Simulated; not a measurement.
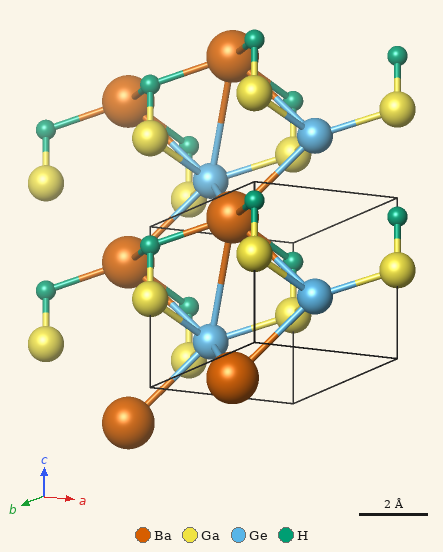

This is a symmetric starting cell of BaGaGeH. The picture is a ball-and-stick view of the cell of the calculation, repeated 1 × 2 × 2 with one cell outlined, seen from a free direction.

All numbers below come from an electronic-structure code, DFT LDA, scalar-relativistic, plane waves, PAW. (plane-wave cutoff 420 eV; k-point mesh 12 × 12 × 8; occupations gaussian; smearing width 0.1 eV; no spin polarisation)

Change: All lengths are scaled by +0.6 % (volume +1.8 %), the atoms keeping their fractional coordinates. No relaxation follows. The starting cell wasn't computed here and needn't be at equilibrium, so pressure and forces aren't due to the change alone.

Question: Predict the response.

Answer: The pressure is −4.9 GPa (not all of it need come from the change, since the unchanged cell can be under pressure at this level too). The principal stresses (compression positive) are −4.4 GPa along c and −5.1 GPa across it. The largest force is 0.085 eV/Å, on the H atom, along −c. Some distances before and after: Ba–Ge 3.859 → 3.882 Å, Ba–Ge 3.451 → 3.472 Å, Ba–H 2.600 → 2.616 Å, Ga–Ge 2.585 → 2.601 Å. The space group stays P3m1 (No. 156).

Timing: the LDA single point behind this (4 atoms in its input) took 15 s (wall time) on one thread (processor not recorded). The program was a development build.
